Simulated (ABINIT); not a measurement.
**Run report: TiAl, optical-spectrum calculation (part 1 of 2)**

TiAl (P-6m2, 2 atoms in the cell), computed with Kohn-Sham DFT of a periodic cell, LDA, PseudoDojo NC SR LDA v0.4.1 standard, no spin polarisation (ABINIT 10.8.3).

The structure derives from a Materials Project entry.

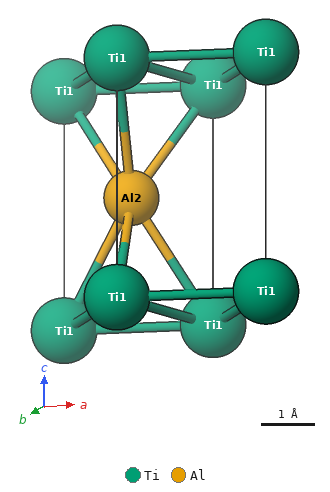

Fig. 1: The input geometry (ball-and-stick view of the cell of the calculation, seen at an oblique angle; atoms are numbered from 1 in the order of the input). An atom can appear more than once, as a periodic image. Near neighbours in the periodic cell (some may lie outside the picture): Ti has 6 Al at 2.87 Å and 6 Ti at 2.87 Å; Al has 6 Al at 2.87 Å and 6 Ti at 2.87 Å.

Input file:
```
ndtset 3

pp_dirpath "./"
pseudos "Ti.upf, Al.upf"

acell 2.8672622327 2.8672622326 4.678083 Angstrom
rprim
     1.0000000000     0.0000000000     0.0000000000
    -0.5000000000     0.8660254038     0.0000000000
     0.0000000000     0.0000000000     1.0000000000
ntypat 2
znucl 22 13
natom 2
typat 1 2
xred
            0.0            0.0            0.0
            1/3            2/3            1/2

ecut 35.0

ngkpt 18 18 10
nshiftk 1
shiftk 0.0 0.0 0.5
istwfk *1

ixc 7

occopt 3
tsmear 0.00367493

nstep 80

iomode 3
prteig 0
prtebands 0

nband1 12
tolvrs1 1.0e-12
prtden1 1
prtwf1 0
kptopt1 1

iscf2 -3
getden2 1
nband2 18
nbdbuf2 4
tolwfr2 1.0e-12
nstep2 120
prtden2 0
kptopt2 1

optdriver3 8
wfk_task3 "wfk_optics_fullbz"
getwfk3 2
nband3 14
kptopt3 1
prtevk3 1
inclvkb3 2
```

File optic.abi:
```
&FILES
 ddkfile_1 = 'runo_DS3_1_EVK.nc',
 ddkfile_2 = 'runo_DS3_2_EVK.nc',
 ddkfile_3 = 'runo_DS3_3_EVK.nc',
 wfkfile = 'runo_DS3_WFK.nc'
/
&PARAMETERS
 broadening = 0.007350,
 domega = 0.002,
 maxomega = 0.8,
 scissor = 0.000000,
 tolerance = 0.002
/
&COMPUTATIONS
 num_lin_comp = 2,
 lin_comp = 11,33,
 num_nonlin_comp = 0
/
```

Launch command:
```bash
mpirun --bind-to none -np 4 abinit run.abi > log 2>&1
optic optic.abi > optic.log 2>&1
```

Log:
```
.Version 10.8.3 of ABINIT
 DATASET    1 : space group P-6 m 2 (#187); Bravais hP (primitive hexag.)
================================================================================
 Values of the parameters that define the memory need for DATASET  1.
     intxc =       0    ionmov =       0      iscf =       7    lmnmax =       6
     lnmax =       6     mgfft =      48  mpssoang =       3    mqgrid =    3001
     natom =       2  nloc_mem =       1    nspden =       1   nspinor =       1
    nsppol =       1      nsym =      12    n1xccc =    2501    ntypat =       2
    occopt =       3   xclevel =       1
       mpw =        2242          nfft =       43200          nkpt =         185
================================================================================
================================================================================

 DATASET    2 : space group P-6 m 2 (#187); Bravais hP (primitive hexag.)
================================================================================
 Values of the parameters that define the memory need for DATASET  2.
     intxc =       0    ionmov =       0      iscf =      -3    lmnmax =       6
     lnmax =       6     mgfft =      48  mpssoang =       3    mqgrid =    3001
     natom =       2  nloc_mem =       1    nspden =       1   nspinor =       1
    nsppol =       1      nsym =      12    n1xccc =    2501    ntypat =       2
    occopt =       3   xclevel =       1
       mpw =        2242          nfft =       43200          nkpt =         185
================================================================================
================================================================================

 DATASET    3 : space group P-6 m 2 (#187); Bravais hP (primitive hexag.)
================================================================================
 Values of the parameters that define the memory need for DATASET  3.
     intxc =       0    ionmov =       0      iscf =       7    lmnmax =       6
     lnmax =       6     mgfft =      48  mpssoang =       3    mqgrid =    3001
     natom =       2  nloc_mem =       1    nspden =       1   nspinor =       1
    nsppol =       1      nsym =      12    n1xccc =    2501    ntypat =       2
    occopt =       3   xclevel =       1
       mpw =        2242          nfft =       43200          nkpt =         185
================================================================================
================================================================================

--------------------------------------------------------------------------------
------------- Echo of variables that govern the present computation ------------
--------------------------------------------------------------------------------
 -outvars: echo values of preprocessed input variables --------
            acell      5.4183403510E+00  5.4183403508E+00  8.8402956643E+00 Bohr
              amu      4.78800000E+01  2.69815390E+01
             ecut      3.50000000E+01 Hartree
           getden1          0
           getden2          1
           getden3          0
           getwfk1          0
           getwfk2          0
           getwfk3          2
             iscf1          7
             iscf2         -3
             iscf3          7
              ixc           7
           jdtset        1    2    3
                       outvar_i_n : Printing only first  50 k-points.
         kptrlatt       18    0    0      0   18    0      0    0   10
          kptrlen      8.84029566E+01
            natom           2
            nband1         12
            nband2         18
            nband3         14
           nbdbuf1          0
           nbdbuf2          4
           nbdbuf3          0
           ndtset           3
            ngfft          30      30      48
             nkpt         185
            nstep1         80
            nstep2        120
            nstep3         80
             nsym          12
           ntypat           2
                       prtocc : prtvol=0, do not print more k-points.
                       prtocc : prtvol=0, do not print more k-points.
                       prtocc : prtvol=0, do not print more k-points.
           occopt           3
        optdriver1          0
        optdriver2          0
        optdriver3          8
           prtden1          1
           prtden2          0
           prtden3          1
        prtebands           0
           prteig           0
           prtevk1          0
           prtevk2          0
           prtevk3          1
            prtwf1          0
            prtwf2          1
            prtwf3          1
            rprim      1.0000000000E+00  0.0000000000E+00  0.0000000000E+00
                      -5.0000000000E-01  8.6602540380E-01  0.0000000000E+00
                       0.0000000000E+00  0.0000000000E+00  1.0000000000E+00
           shiftk      0.00000000E+00  0.00000000E+00  5.00000000E-01
          spgroup         187
           tolvrs1     1.00000000E-12
           tolvrs2     0.00000000E+00
           tolvrs3     0.00000000E+00
           tolwfr1     0.00000000E+00
           tolwfr2     1.00000000E-12
           tolwfr3     0.00000000E+00
           tsmear      3.67493000E-03 Hartree
            typat      1  2
         wfk_task1          0
         wfk_task2          0
         wfk_task3          7
                       outvars : Printing only first  50 k-points.
           xangst      0.0000000000E+00  0.0000000000E+00  0.0000000000E+00
                       3.3333439927E-11  1.6554146219E+00  2.3390415000E+00
            xcart      0.0000000000E+00  0.0000000000E+00  0.0000000000E+00
                       6.2991072297E-11  3.1282802601E+00  4.4201478321E+00
             xred      0.0000000000E+00  0.0000000000E+00  0.0000000000E+00
                       3.3333333333E-01  6.6666666667E-01  5.0000000000E-01
            znucl       22.00000   13.00000

================================================================================

 chkinp: Checking input parameters for consistency, jdtset=   1.

 chkinp: Checking input parameters for consistency, jdtset=   2.

 chkinp: Checking input parameters for consistency, jdtset=   3.

================================================================================
== DATASET  1 ==================================================================

--- !DatasetInfo
iteration_state: {dtset: 1, }
dimensions: {natom: 2, nkpt: 185, mband: 12, nsppol: 1, nspinor: 1, nspden: 1, mpw: 2242, }
cutoff_energies: {ecut:  35.0, pawecutdg:  -1.0, }
electrons: {nelect:   1.50000000E+01, charge:   0.00000000E+00, occopt:   3.00000000E+00, tsmear:   3.67493000E-03, }
meta: {optdriver: 0, ionmov: 0, optcell: 0, iscf: 7, paral_kgb: 0, }
...

 Exchange-correlation functional for the present dataset will be:
  LDA: Perdew-Wang 92 LSD fit to Ceperley-Alder data - ixc=7
  J.P.Perdew and Y.Wang, PRB 45, 13244 (1992)

 Real(R)+Recip(G) space primitive vectors, cartesian coordinates (Bohr,Bohr^-1):
 R(1)=  5.4183404  0.0000000  0.0000000  G(1)=  0.1845584  0.1065548  0.0000000
 R(2)= -2.7091702  4.6924204  0.0000000  G(2)=  0.0000000  0.2131096  0.0000000
 R(3)=  0.0000000  0.0000000  8.8402957  G(3)=  0.0000000  0.0000000  0.1131184
 Unit cell volume ucvol=  2.2476567E+02 bohr^3
 Angles (23,13,12)=  9.00000000E+01  9.00000000E+01  1.20000000E+02 degrees

 getcut: wavevector=  0.0000  0.0000  0.0000  ngfft=  30  30  48
         ecut(hartree)=     35.000   => boxcut(ratio)=   2.03880

--- Pseudopotential description ------------------------------------------------
- pspini: atom type   1  psp file is ./Ti.upf
  22.00000  12.00000  180309                  znucl, zion, pspdat
12 -1012 2 -1 1568                            pspcod,pspxc,lmax,lloc,mmax
     nproj     2     2     2

- pspini: atom type   2  psp file is ./Al.upf
  13.00000   3.00000  180309                  znucl, zion, pspdat
12 -1012 2 -1 1854                            pspcod,pspxc,lmax,lloc,mmax
     nproj     2     2     2

   2.31270353E+02                                ecore*ucvol(ha*bohr**3)
--------------------------------------------------------------------------------

================================================================================

--- !BeginCycle
iteration_state: {dtset: 1, }
solver: {iscf: 7, nstep: 80, nline: 4, wfoptalg: 0, }
tolerances: {tolvrs: 1.00E-12, }
...

     iter   Etot(hartree)      deltaE(h)  residm     vres2
 ETOT  1  -61.651276937496    -6.165E+01 1.833E-01 4.133E+01
 ETOT  2  -61.652310300184    -1.033E-03 2.057E-01 5.179E+02
 ETOT  3  -61.722566905582    -7.026E-02 6.219E-02 3.257E+01
 ETOT  4  -61.727464555585    -4.898E-03 2.040E-02 2.762E-01
 ETOT  5  -61.727508411240    -4.386E-05 1.995E-02 2.998E-02
 ETOT  6  -61.727512361831    -3.951E-06 1.253E-02 4.329E-04
 ETOT  7  -61.727512478941    -1.171E-07 4.604E-03 1.172E-04
 ETOT  8  -61.727512496266    -1.733E-08 2.626E-03 4.728E-07
 ETOT  9  -61.727512496661    -3.947E-10 6.832E-04 1.337E-07
 ETOT 10  -61.727512496715    -5.374E-11 9.415E-04 3.748E-09
 ETOT 11  -61.727512496721    -6.203E-12 3.404E-04 1.925E-10
 ETOT 12  -61.727512496721     1.208E-13 3.826E-04 1.195E-11
 ETOT 13  -61.727512496720     3.908E-13 2.232E-04 1.540E-12
 ETOT 14  -61.727512496721    -1.990E-13 2.140E-04 1.539E-14

 At SCF step   14       vres2   =  1.54E-14 < tolvrs=  1.00E-12 =>converged.

 Cartesian components of stress tensor (hartree/bohr^3)
  sigma(1 1)=  2.07363431E-04  sigma(3 2)=  0.00000000E+00
  sigma(2 2)=  2.07363431E-04  sigma(3 1)=  0.00000000E+00
  sigma(3 3)=  2.62023061E-04  sigma(2 1)= -9.63546417E-14
```
